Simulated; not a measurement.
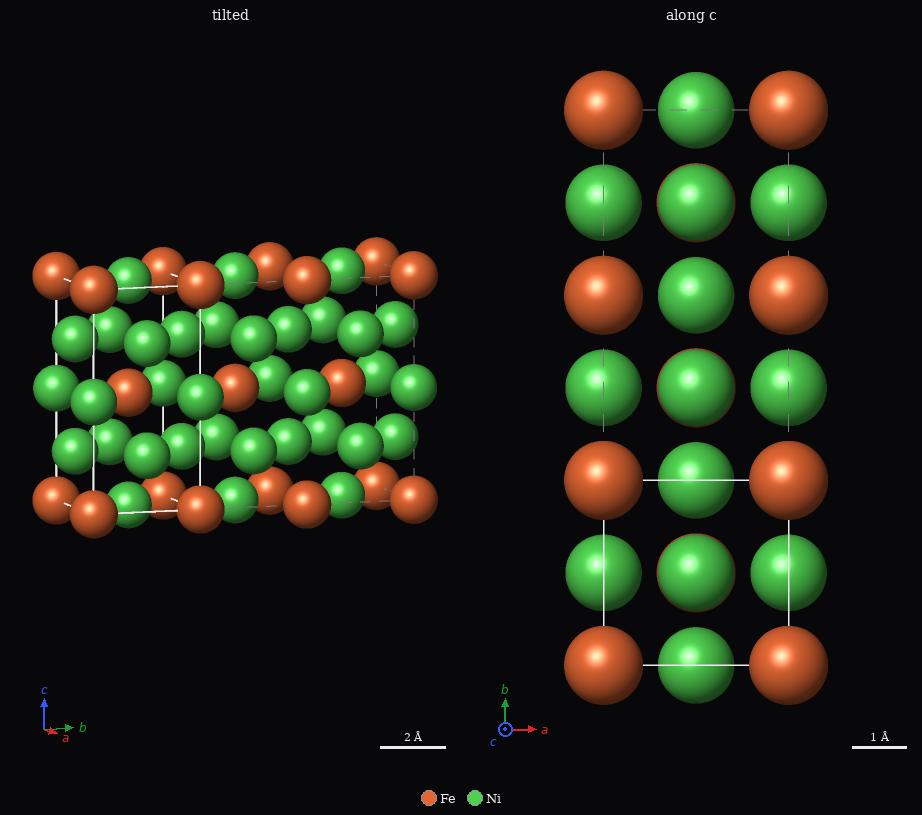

Crystal structure, spheres-only style, seen slightly off an axis and along the c axis. The drawing covers 1×3×1 cells, and the solid lines enclose one conventional unit cell. Cell: a = 3.486 Å, b = 3.486 Å, c = 6.984 Å, α = 90.00°, β = 90.00°, γ = 90.00°.

What structure is drawn here?

The stoichiometry is FeNi3. It takes space group I4/mmm (No. 139) on a body-centred tetragonal lattice. It has 8 atoms to the cell (2 Fe, 6 Ni). Fe is coordinated by twelve Ni in a cuboctahedral arrangement at about 2.5 Å. Ni bonds to eight Ni and four Fe in a cuboctahedral arrangement (about 2.5 Å to Ni, 2.5 Å to Fe).

The cell started as a structure listed in the Materials Project. Earlier steps of the study may have refined or changed the cell and positions. It was run through an electronic-structure code as a DFT input.

The PBEsol single point behind this (4 atoms in its input) took 1.9 min on one thread of Arm Neoverse V2, with a peak memory of 1.1 GiB. The host was shared, so the time is rough. The program was a development build.
